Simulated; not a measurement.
ZnO: single-point calculation

The run: single-point calculation of ZnO (P6₃mc, 4 atoms in the cell). Method and program: DFT, LDA, plane waves, PAW, no spin polarisation.

The structure derives from an entry of the Crystallography Open Database. Some settings of this run were made unusual or wrong on purpose. Figures and captions count atoms from 1; the log counts them from 0 in places.

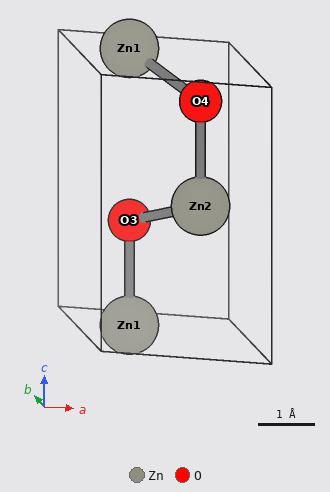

**Figure 1.** The structure (ball-and-stick view of the cell of the calculation, seen slightly off an axis; atoms are numbered from 1 in the order of the input). Near neighbours in the crystal (not all of them lie inside the picture): Zn has 4 O at 1.94 to 1.95 Å; O has 4 Zn at 1.94 to 1.95 Å.

## Input file
```yaml
crystal:
  lattice:
    - [3.1872337797, 0.0, 0.0]
    - [-1.5936168898, 2.760225421, 0.0]
    - [0.0, 0.0, 5.1520568525]
  atoms:
    - { symbol: Zn, position: [0.3333333333, 0.6666666667, 0.0018162165] }
    - { symbol: Zn, position: [0.6666666667, 0.3333333333, 0.5018162165] }
    - { symbol: O, position: [0.3333333333, 0.6666666667, 0.3802837835] }
    - { symbol: O, position: [0.6666666667, 0.3333333333, 0.8802837835] }
basis:
  ecutwfc: 420
  ecutrho_ratio: 1
kpoints:
  mp_grid: { grid: [12, 12, 6] }
hamiltonian:
  xc: lda
scf:
  occupations: { method: gaussian, width: 0.02 }
  max_iter: 80
output:
  forces: true
  eigenvalues: true
  stress: true
```

Run on 1 thread of Arm Neoverse V1, 24 GiB of memory available, shared host.

Launched with:
```bash
dft run input.yaml --threads 1 --pin off --max-ram 2560MiB --backend cpu --events-out ev --progress --plain --runs-dir out
```

## The program's output
```
Warning: basis.ecutrho_ratio = 1 (ecutrho = 420 eV) is below the records' recommended 1680 eV
settings of this run that can trade accuracy for cost: basis.ecutrho_ratio < 4. Do not mix this run's numbers with those of runs without the same settings; the input reference describes each key
Engine: dft, aarch64-unknown-linux-gnu
Pseudopotentials: kind: paw
Pseudopotential: Zn, paw, valence charge 12, recommended cutoff 420 eV (normal), Zn.paw
Pseudopotential: O, paw, valence charge 6, recommended cutoff 420 eV (normal), O.paw
Functional definition: SPW92
  exchange = slater_x
  correlation = pw_c
Crystal: 4 atoms, lattice volume = 45.325 Å³
Basis set: ecut = 420 eV, 881 PW (Γ)
Bands: 22, of which v1, the nominal top of the filled ones, is band 18 counted from 1 (17 counted from 0)
Symmetry: 12 space group operations
Space group: P63mc (ITA 186), of the structure as read, at distance tolerance 3.6e-5 Å
k-points: 76 of 864 (time reversal used)
Non-local potential: Zn, projectors of the file, l = 0: 2, l = 1: 2, l = 2: 3, l = 3: 1
Non-local potential: O, projectors of the file, l = 0: 2, l = 1: 2, l = 2: 1
PAW form: soft (Blöchl's): semilocal exchange-correlation on the pseudo side does not see the compensation charge
PAW frozen core: Zn, regenerated for the run's functional, and the local potential with it (the file was generated under x = pbe(κ = 0.804, μ = 0.2195149727645171), c = pbe(β = 0.06672455060314922))
PAW frozen core: O, regenerated for the run's functional, and the local potential with it (the file was generated under x = pbe(κ = 0.804, μ = 0.2195149727645171), c = pbe(β = 0.06672455060314922))
PAW one-centre angular grid: Zn, 590 points (default); XC on 64 Gauss nodes
PAW one-centre angular grid: O, 110 points (default); XC on 64 Gauss nodes
Initial density: superposition of atomic densities (neutral atoms: chi_scale 0, normalization atom), corrected by the library's trained network
Initial wavefunctions: pseudopotential atomic-orbital guess
Functional: x = slater, c = lda
SCF iter   1: F=—  HF=-7607.189548 eV  |F-HF|=—  |Δ(HF+E_count)|=         —  Δρ=1.39e-2  dr2=8.61e-2  ethr=1.77e-3  ⟨swp⟩=6.0  Hψ=7388  notcnv=0
preconditioner: auto → Resta (q_TF=auto, 2.626 Å⁻¹)  ε∞=7.5  [insulator: Δε(μ)=0.798 eV  Ē_g=13.006 eV  σ=0.020 eV  W_gap=1.00  n_scr=22 (ndim 8)  ℏωp=33.1 eV  f_vac=0.213  D(μ)=0.00/eV (n_scr^D=0)  ε∞_Penn≈7.5  vacuum switching on, ρ_ref=1.2e-2 e/Å³]
SCF iter   2: F=—  HF=-7607.168596 eV  |F-HF|=—  |Δ(HF+E_count)|=   2.10e-2  Δρ=3.71e-3  dr2=2.01e-3  ethr=2.39e-4  ⟨swp⟩=2.3  Hψ=3176  notcnv=0
SCF iter   3: F=—  HF=-7607.167965 eV  |F-HF|=—  |Δ(HF+E_count)|=   6.31e-4  Δρ=1.76e-3  dr2=8.36e-4  ethr=5.58e-6  ⟨swp⟩=2.0  Hψ=3169  notcnv=0
SCF iter   4: F=—  HF=-7607.167778 eV  |F-HF|=—  |Δ(HF+E_count)|=   1.86e-4  Δρ=7.83e-4  dr2=1.20e-4  ethr=2.32e-6  ⟨swp⟩=2.0  Hψ=3114  notcnv=0
SCF iter   5: F=—  HF=-7607.167712 eV  |F-HF|=—  |Δ(HF+E_count)|=   6.64e-5  Δρ=1.13e-4  dr2=1.55e-6  ethr=3.33e-7  ⟨swp⟩=2.0  Hψ=2888  notcnv=0
SCF iter   6: F=—  HF=-7607.167716 eV  |F-HF|=—  |Δ(HF+E_count)|=   3.71e-6  Δρ=8.67e-6  dr2=2.21e-8  ethr=2.78e-10  ⟨swp⟩=2.9  Hψ=7259  notcnv=0
SCF iter   7: F=-7607.167716 eV  HF=-7607.167716 eV  |F-HF|=1.98e-9  |Δ(HF+E_count)|=   4.74e-9  Δρ=2.49e-6  dr2=1.13e-9  ethr=6.14e-11  ⟨swp⟩=2.3  Hψ=6008  notcnv=0
SCF 1 converged in 7 iterations: F = -7607.167716 eV  dr2 = 1.13e-9
  greatest PAW one-centre occupation: 0.988 electrons in one spin orbital (limit 2), on the Zn atom at site 0 (counted from 0), in its partial waves of l = 2
```

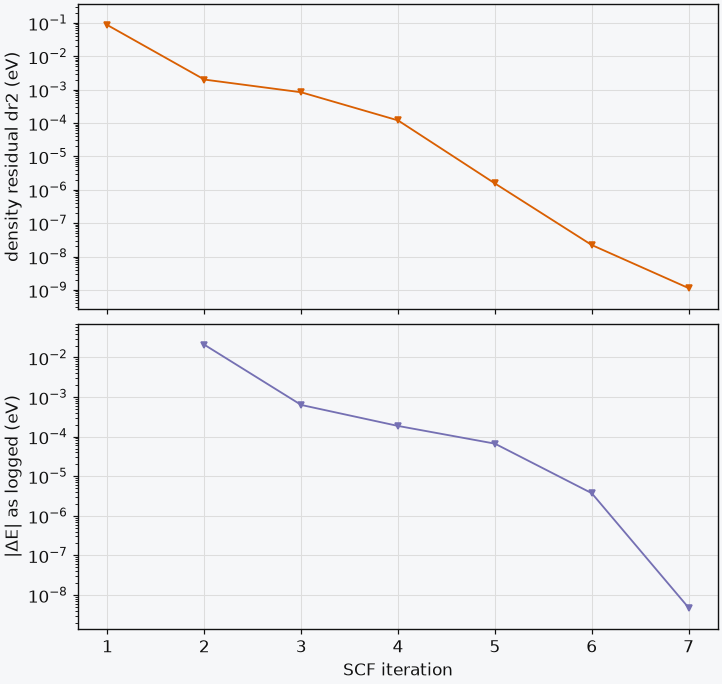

**Figure 2.** Convergence of the self-consistent field: density residual dr2 and size of the energy change against the SCF iteration. The residual falls at every step.

```
SCF converged after 7 iterations
Free energy (F): -7607.167716 eV
Harris-Foulkes:  -7607.167716 eV  (|F-HF|=1.98e-9)
Internal energy: -7607.167716 eV  (E = F + TS)
E sigma→0 (E₀):  -7607.167716 eV
Fermi energy:    7.928108 eV
--- Per-component energies (eV) ---
  E_band       = 67.122569
  E_kinetic    = 611.508103
  E_local      = -3931.165148  (includes V_loc(G=0)·N_el)
  E_nonlocal   = 1347.122393
  E_hartree    = 1611.530195
  E_xc         = -414.274842
  E_vxc        = -291.363209  (∫ρ·V_xc dr)
  E_paw        = -3816.278552  (= ΣΔE_a)
  E_vpaw       = -884.684438  (= ΣTr[D̂ρ^β])
  E_aug_tail   = -7.356421  (compensation charges beyond the density's cutoff)
  E_ewald      = -3011.561569
  E_core_change = 3.308126  (= ΣΔE_core)
  E_smearing   = -0.000000  (= −TS)
  E_closure    = 0.000000  (closes the sum)
  Σ components = -7607.167716   (vs F -7607.167716, Δ=0.00e0)
--- Forces (eV/Å), atoms counted from 1 ---
  atom   1  Zn     0.00000000    -0.00000000     0.26829705
  atom   2  Zn    -0.00000000     0.00000000     0.26829705
  atom   3  O      0.00000000     0.00000000    -0.26882990
  atom   4  O      0.00000000    -0.00000000    -0.26882990
  max |Σ_I F_I| component: 1.07e-3 eV/Å
--- Stress (GPa, compression-positive) ---
       30.323256       0.000000       0.000000
       -0.000000      30.323256      -0.000000
        0.000000      -0.000000      32.157735
  P = ⅓ Tr σ = 30.9347 GPa (309.347 kbar)
--- Band table (eV; the first three rows and the last of 76) ---
  k-point 0: bands = ["-10.6334", "-9.7883", "1.4075", "1.4075", "1.4399", "1.4484", "1.6145", "1.6145", "2.6776", "2.6776", "2.9104", "2.9104", "3.2240", "6.6238", "6.6238", "7.3942", "7.4756", "7.4756", "8.3803", "12.8644", "15.7393", "20.5372"]
  k-point 1: bands = ["-10.5803", "-9.8486", "1.3270", "1.3938", "1.4148", "1.4148", "1.5930", "1.5930", "2.6989", "2.6989", "2.9014", "2.9014", "3.5510", "6.6808", "6.6808", "6.8386", "7.4198", "7.4198", "9.0148", "12.6173", "15.9570", "20.5398"]
  k-point 2: bands = ["-10.4329", "-10.0106", "1.1846", "1.2704", "1.4392", "1.4392", "1.5413", "1.5413", "2.7532", "2.7532", "2.8711", "2.8711", "4.2859", "6.0108", "6.8388", "6.8388", "7.2652", "7.2652", "10.0250", "11.9633", "16.5836", "19.0249"]
  k-point 75: bands = ["-9.6183", "-9.6183", "1.3765", "1.3765", "1.6046", "1.6046", "2.2332", "2.2332", "2.6767", "2.6767", "3.2834", "3.2834", "3.5494", "3.5494", "4.5892", "4.5892", "6.1327", "6.1327", "15.4465", "15.4465", "15.6396", "15.6396"]
settings of this run that can trade accuracy for cost: basis.ecutrho_ratio < 4. Do not mix this run's numbers with those of runs without the same settings; the input reference describes each key
```

## Outcome

| quantity | value |
| --- | --- |
| outcome | converged |
| space group (tolerance 0.01 Å) | P6₃mc (186) |
| electrons treated | 36 |
| free energy | −7607.1677 eV |
| Fermi energy | 7.928 eV |
| gap on the k-point mesh | 0.90 eV |
| pressure | 30.93 GPa |
| largest force (length of the vector) | 0.269 eV/Å |
| wall time | 7.8 s |
| peak memory | 0.34 GiB |

## What went wrong

The input was spoiled on purpose: a density cutoff below the usual four times the waves' (`basis.ecutrho_ratio`). The density grid cannot represent the products of the waves. The program still converged; that alone doesn't make its numbers results for the intended system. Warnings of the run: the cutoff is below the recommended one.
